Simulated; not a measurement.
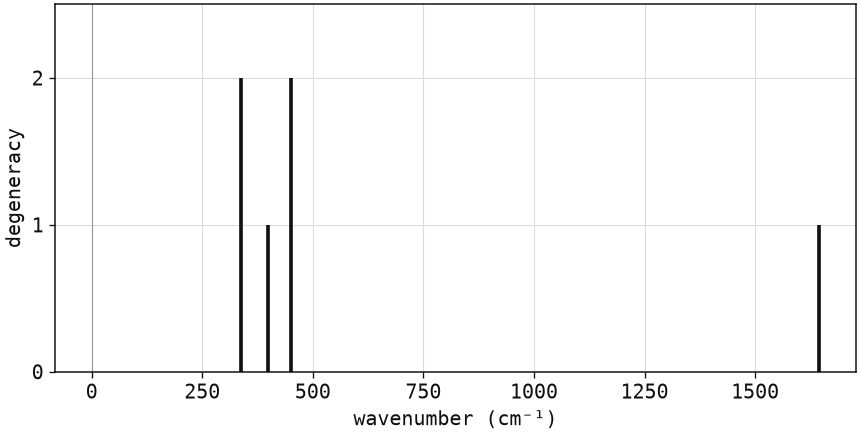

The figure shows the zone-centre optical phonon frequencies (the three acoustic modes are left out).

Computed with an electronic-structure code: harmonic phonon frequencies at the zone centre with atoms at rest in the given cell, without the long-range term of polar modes, the three translations left out, imaginary frequencies are negative; plane waves with PAW datasets, Γ-centred k mesh. Level: PBEsol, no spin polarisation.

Question: For which of these solids was it computed?
A. ZrGa₃, I4/mmm (No. 139), 16.9 Å³/atom
B. Ga₂Pt, Fm-3m (No. 225), 17.7 Å³/atom
C. YC₂, I4/mmm (No. 139), 13.5 Å³/atom

Answer: C, YC₂: modes from 338.3 to 1644.8 cm⁻¹. The others give: ZrGa₃, modes from 55.3 to 248.6 cm⁻¹; Ga₂Pt, modes from 157.0 to 162.9 cm⁻¹.

For Ga₂Pt, limits of the calculation: metal sensitive to the k mesh.

For YC₂, limits of the calculation: metal sensitive to the k mesh.

For ZrGa₃, limits of the calculation: metal sensitive to the k mesh.

Of two of the runs behind this (PBEsol phonon), the shorter needed 62 s of wall time and the longer 2.9 min, on one thread of Arm Neoverse V1 or Arm Neoverse V2. The hosts were shared, so the times are rough. The program was a development build.
